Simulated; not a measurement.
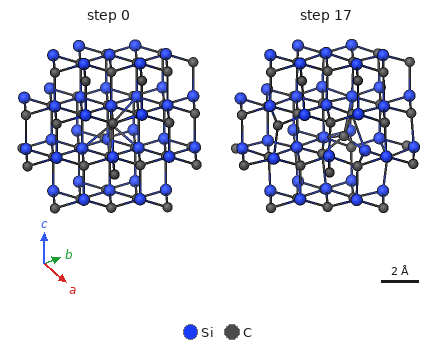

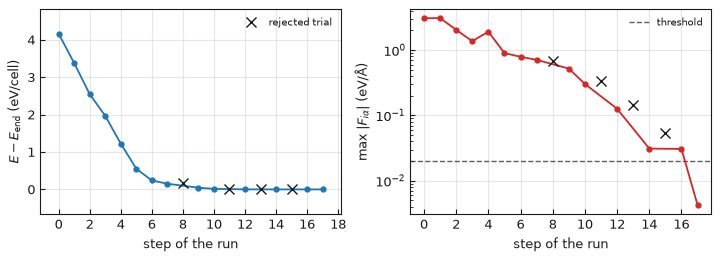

First and last geometry of a relaxation of a defect cell of composition Si$_{16}$C$_{17}$, with the history of the run. A ball-and-stick model of the atoms within 5.8 Å of the atom that moves most (axes of the conventional cell (2 times the calculation's cell) (origin shifted)), seen slightly off an axis. Lengths and directions refer to the drawn axes.

Case: C interstitial, charge +0, atoms relaxed.

Computed with an electronic-structure code, DFT PBE, scalar-relativistic, plane waves, PAW. Settings: plane-wave cutoff 420 eV; k-point mesh 2 × 2 × 2; occupations gaussian; smearing width 0.02 eV; mesh shifted by (0.5, 0.5, 0.5); no spin polarisation; atoms relaxed in a fixed cell; force threshold 0.02 eV/Å; at most 60 steps.

Q: Read the history and describe the run.

A: It converged. A C atom moves most: 1.08 Å roughly along [3 1 0]. By element the largest moves are C 1.08 Å, Si 0.57 Å. The cell stays as it was. Among the contacts that change: C–C 2.007 → 3.127 Å, C–Si 2.336 → 3.405 Å, C–Si 2.241 → 2.960 Å, C–Si 1.896 → 2.611 Å. Near contacts open: C–Si (1.90 → 2.61 Å). Among the angles between lasting bonds that change: Si–C–C 176.7° → 123.6°, Si–C–Si 95.2° → 145.6°, Si–C–C 58.9° → 106.8°. After 13 accepted moves (17 points after the start) the energy has fallen by 4.165 eV per cell of the calculation. Largest force component: 3.1 eV/Å at the start, 0.0043 eV/Å at the end. The line search rejected the trial steps at points 8, 11, 13, 15 of the run, counted from 0. The run took 67 s on 4 threads of Intel(R) Xeon(R) CPU @ 2.60GHz (Ice Lake), with other jobs on the host, peak memory 0.97 GiB.

```csv
step,"E − E(0), meV/atom","largest force component, eV/Å",note
0,0.00,3.0730,
1,-23.84,3.0938,
2,-49.06,2.0441,
3,-66.64,1.3728,
4,-89.10,1.9167,
5,-109.41,0.9009,
6,-118.99,0.7894,
7,-121.60,0.7107,
8,-121.22,0.6887,rejected
9,-124.85,0.5211,
10,-125.77,0.3033,
11,-125.73,0.3370,rejected
12,-126.17,0.1265,
13,-126.15,0.1441,rejected
14,-126.22,0.0311,
15,-126.20,0.0541,rejected
16,-126.22,0.0307,
17,-126.22,0.0043,
```

Limits of the set-up: the periodic images lie only 7.6 Å apart, so the values are limited by the cell's size.
